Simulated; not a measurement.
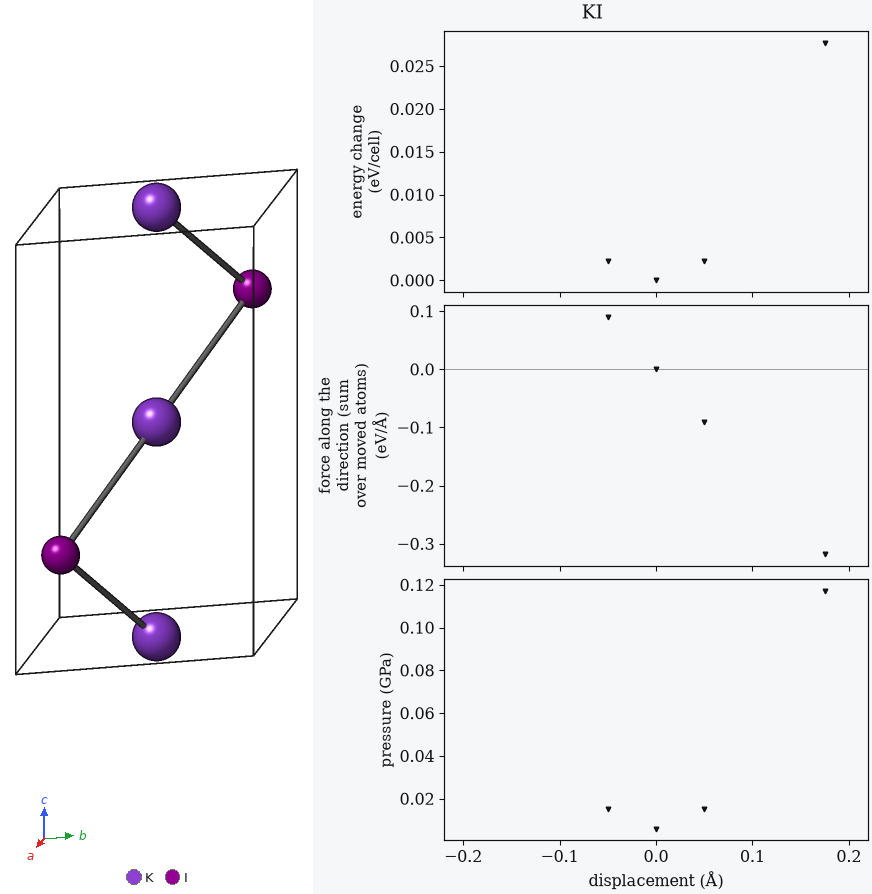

Plotted: energy change, force along the direction (sum over moved atoms) and pressure against displacement for KI, space group Cmcm (No. 63). The cell is drawn beside the plot.

Starting cell:
```
CELL_PARAMETERS angstrom
2.51266 -4.25523 0.00000
2.51266 4.25523 0.00000
0.00000 0.00000 8.67659
ATOMIC_POSITIONS crystal
K 0.50000 0.50000 0.50000
K 0.50000 0.50000 0.00000
I 0.84023 0.15977 0.25000
I 0.15977 0.84023 0.75000
```

Calculation: all atoms of one element of a crystal moved along a line, all else fixed, by plane-wave density functional theory with PAW datasets, free energies less that of the undisturbed cell, pressure positive in compression; scalar-relativistic. Level: PBE, no spin polarisation.

| setting | value |
| --- | --- |
| wave cutoff | 420 eV |
| k mesh | 6×6×4 |
| occupations | Gaussian |
| smearing width | 0.05 eV |
| k shift | (0, 0, 0) (mesh steps) |
| start | as given |
| moved element | I |
| direction | (0, 0, 1) (Cartesian unit vector) |

The points at displacement −0.15, −0.05, 0.1 and 0.2 follow from computed ones by symmetry.

The points at displacement −0.200 Å, −0.150 Å, −0.100 Å, 0.100 Å, 0.150 Å and 0.200 Å are left out of the plot. What values does the calculation give there?

| displacement (Å) | energy change (eV/cell) | force along the direction (sum over moved atoms) (eV/Å) | pressure (GPa) |
| --- | --- | --- | --- |
| −0.200 | 0.0362 | 0.3638 | 0.152 |
| −0.150 | 0.0204 | 0.2720 | 0.088 |
| −0.100 | 0.0090 | 0.1810 | 0.042 |
| 0.100 | 0.0090 | −0.1810 | 0.042 |
| 0.150 | 0.0204 | −0.2720 | 0.088 |
| 0.200 | 0.0362 | −0.3638 | 0.152 |

Caveats: reference crystal is not relaxed.

Run times: 6 of the runs behind this (PBE single point; inputs of 4 atoms) needed 14 to 19 s of wall time each (median 18 s), on one thread (processor not recorded). The program was a development build.
